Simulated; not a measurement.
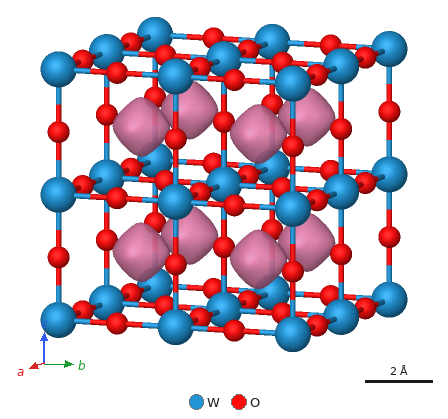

Crystal voids of WO₃ (Pm-3m, No. 221): the pink surface encloses the regions where the procrystal electron density, the sum of the densities of spherically averaged neutral Hartree-Fock atoms, is below 0.003 e/bohr³ (2×2×2 cells, view slightly off an axis). No self-consistent density enters. Pale faces close the region where the drawn box cuts it. From Rb on the atoms have core potentials, so only their outer electrons count. The usual level for crystal voids is 0.002 e/bohr³; a higher level takes in more of the interstitial space.

Source of the atomic positions: the input geometry of an electronic-structure calculation (not necessarily at equilibrium).

```cif
data_structure
_symmetry_space_group_name_H-M 'Pm-3m'
_symmetry_Int_Tables_number 221
_cell_length_a 3.8261
_cell_length_b 3.8261
_cell_length_c 3.8261
_cell_angle_alpha 90.000
_cell_angle_beta 90.000
_cell_angle_gamma 90.000
_cell_volume 56.01
loop_
_atom_site_label
_atom_site_type_symbol
_atom_site_symmetry_multiplicity
_atom_site_Wyckoff_symbol
_atom_site_fract_x
_atom_site_fract_y
_atom_site_fract_z
_atom_site_occupancy
W1 W 1 a 0.00000 0.00000 0.00000 1
O1 O 3 d 0.00000 0.00000 0.50000 1
```

What share of the cell is void by this measure?

Answer. The voids take about 4.3 % of the cell (2.4 Å³ of 56.0 Å³) and are bounded by about 8.7 Å² of surface per cell.

Are the voids connected in the whole crystal?

Answer. They are isolated pockets that do not connect across cells.

How low does the density fall, and where?

Answer. To about 0.0015 e/bohr³ near 0.50, 0.50, 0.50 (fractional), 2.7 Å from the nearest nucleus.

At what density do the voids first join through the crystal?

Answer. At about 0.0053 e/bohr³, as a three-dimensional network.

Timing: a run of the PBE single point behind this (16 atoms in its input) took 1.5 s of wall time on 4 threads of AMD EPYC 7R43 (Zen 3), with a peak memory of 0.68 GiB. Command: `dft run input.yaml --threads 4 --pin off --max-ram 8192MiB --backend cpu --events-out ev --progress --plain --runs-dir out`. The host was shared, and the program was a development build.
